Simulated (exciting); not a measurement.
# A series of single points on Ga

System: Ga (I4/mmm, 1 atom in the cell).
Method: Kohn-Sham DFT of a periodic cell, PBE, all-electron LAPW+lo, shipped species files, no spin polarisation (exciting sodium).

The 7 runs differ only in the geometry, by an even scaling of the cell at fixed fractional positions. The structure derives from a Materials Project entry.

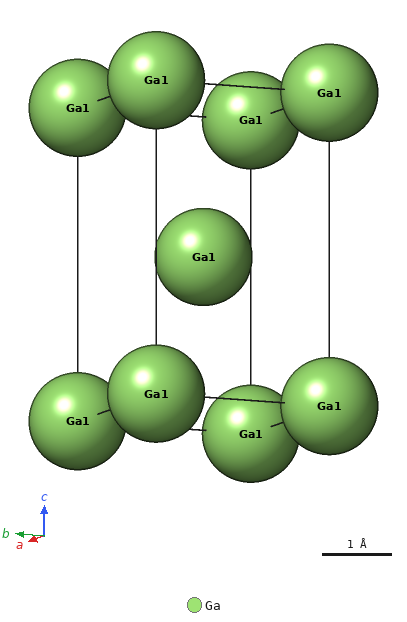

Figure 1. The structure of run 4 (spheres-only view of the cell 2 times as large as that of the calculation, set on its symmetry axes, seen at an oblique angle; atoms are numbered from 1 in the order of the input).

**Input of run 4**
```
<input>
  <title>Ga</title>
  <structure speciespath="./" tshift="false">
    <crystal scale="1">
      <basevect>-2.616134427327 2.616134427327 4.367580063692</basevect>
      <basevect>2.616134427327 -2.616134427327 4.367580063692</basevect>
      <basevect>2.616134427327 2.616134427327 -4.367580063692</basevect>
    </crystal>
    <species speciesfile="Ga.xml" rmt="2">
      <atom coord="0.000000000000 0.000000000000 0.000000000000"/>
    </species>
  </structure>
  <groundstate do="fromscratch" ngridk="13 13 13" rgkmax="9" gmaxvr="14" lmaxapw="10" lmaxmat="10" lmaxvr="8" xctype="GGA_PBE" stype="Fermi Dirac" swidth="0.00183747" nempty="8" ValenceRelativity="iora*" epsengy="1e-05" epspot="1e-05" maxscl="60" tforce="true" outputlevel="normal"/>
</input>
```

Command:
```bash
OMP_NUM_THREADS=1 exciting_smp
```

Lattice vectors (Å) and fractional positions of run 4:
```
  -1.384399    1.384399    2.311224
   1.384399   -1.384399    2.311224
   1.384399    1.384399   -2.311224
Ga  0.000000  0.000000  0.000000
```

Run 2 has the same physical settings and fractional positions; its lattice vectors (Å) are:
```
  -1.365688    1.365688    2.279987
   1.365688   -1.365688    2.279987
   1.365688    1.365688   -2.279987
```

**Results, with one run withheld**

| run | volume per atom (Å³) | free energy per atom, from the lowest run given (meV) |
| --- | --- | --- |
| 1 | 16.655 | 49.28 |
| 2 | 17.010 | ? |
| 3 | 17.364 | 20.37 |
| 4 | 17.718 | 11.18 |
| 5 | 18.073 | 4.95 |
| 6 | 18.427 | 1.32 |
| 7 | 18.781 | 0.00 |

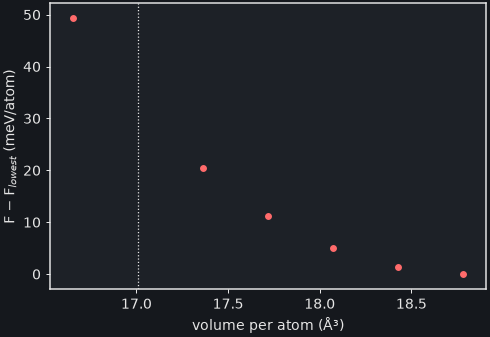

Figure 2. Free energy per atom of the runs given; the dotted line marks run 2.

Estimate the energy of run 2 from the others.

A cubic polynomial in V^(−2/3) (the Birch–Murnaghan form), fitted to the 6 runs given, misses them by at most 0.01 meV per atom. With x = V^(−2/3) − 0.14661 Å⁻², it reads F = 9.2257 + 3531.7 x + 3.4762e+05 x² + 1.9568e+06 x³ (meV per atom). At run 2 it gives 32.90 meV per atom, and the run itself gives 32.96. The fit has no minimum inside this range.

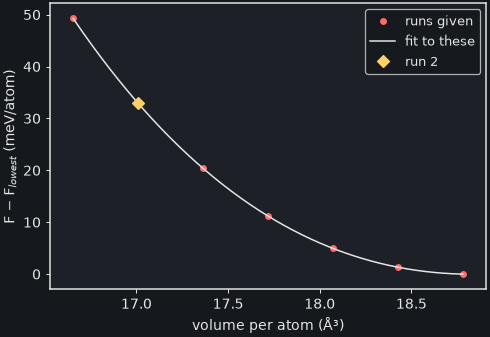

Figure 3. The fit and the withheld run.

**Some lines of the output (run 2)**
```
[...]
 Absolute change in total energy   (target) :  0.198964E-03  ( 0.100000E-04)
 Total energy                               :     -1944.12147974
 Fermi energy                               :         0.27586665
 DOS at Fermi energy (states/Ha/cell)       :         8.92388106
 Absolute change in total energy   (target) :  0.170285E-04  ( 0.100000E-04)
 Total energy                               :     -1944.12147627
 DOS at Fermi energy (states/Ha/cell)       :         8.92388057
 Absolute change in total energy   (target) :  0.346846E-05  ( 0.100000E-04)
 Total energy                               :     -1944.12147613
 DOS at Fermi energy (states/Ha/cell)       :         8.92388052
 Absolute change in total energy   (target) :  0.142902E-06  ( 0.100000E-04)
 Total energy                               :     -1944.12147595
 Fermi energy                               :         0.27586664
 DOS at Fermi energy (states/Ha/cell)       :         8.92388045
```

Wall times: PBE equation of state (6 runs), 63 to 73 s each; PBE single point, 68 s. They ran on one thread of Arm Neoverse V2. Each time covers all that its run computed. The hosts were shared with other jobs.
